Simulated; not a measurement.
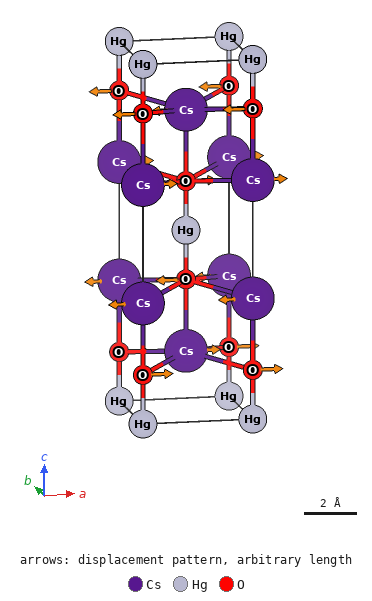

One vibrational mode of crystalline Cs2HgO2 at the zone centre. The orange arrows are the displacements of the atoms (eigenvector over the root of the mass), of arbitrary overall length and sign. A ball-and-stick model of the conventional cell (2 times the calculation's cell), seen slightly off an axis. Lengths and directions refer to the drawn axes.

These are results of DFT PBEsol, scalar-relativistic, plane waves, PAW, not measurements.

The input:
```yaml
crystal:
  lattice:
    - [-2.1922743446, 2.1922743446, 7.1732580738]
    - [2.1922743446, -2.1922743446, 7.1732580738]
    - [2.1922743446, 2.1922743446, -7.1732580738]
  atoms:
    - { symbol: Cs, position: [0.3352983527, 0.3352983527, 0.0] }
    - { symbol: Cs, position: [0.6647016473, 0.6647016473, 0.0] }
    - { symbol: Hg, position: [0.0, 0.0, 0.0] }
    - { symbol: O, position: [0.1365761996, 0.1365761996, 0.0] }
    - { symbol: O, position: [0.8634238004, 0.8634238004, 0.0] }
basis:
  ecutwfc: 420
kpoints:
  mp_grid: { grid: [10, 10, 10] }
hamiltonian:
  xc: pbesol
scf:
  occupations: { method: gaussian, width: 0.05 }
output:
  eigenvalues: true
phonons:
  method: fd
  supercell: [1, 1, 1]
  amplitude: 0.02
  eigenvectors: true
  dielectric: false
```

Command:
```bash
dft run input.yaml --threads 2 --pin off --max-ram 5120MiB --backend cpu --events-out ev --progress --plain --runs-dir out
```

Frequencies are those without the non-analytic (LO–TO) term.

Question: What mode is this, and where does it lie in the spectrum?

Answer: This is the E_g mode (doubly degenerate; one member of the set is drawn) at 49 cm⁻¹, the lowest optical level, Raman-active by symmetry. The Hg atoms stay at rest; atoms of one kind move against one another, with no net shift of any sublattice; it mainly bends the Cs–O, Hg–O bonds; the kinetic energy is shared as Cs 84 %, O 16 %.

Run time: the PBEsol phonon run behind this took 2 min of wall time on 2 threads of Intel Xeon 6975P-C (Granite Rapids), with a peak memory of 1.3 GiB. The host was shared with other jobs. The program was a development build.
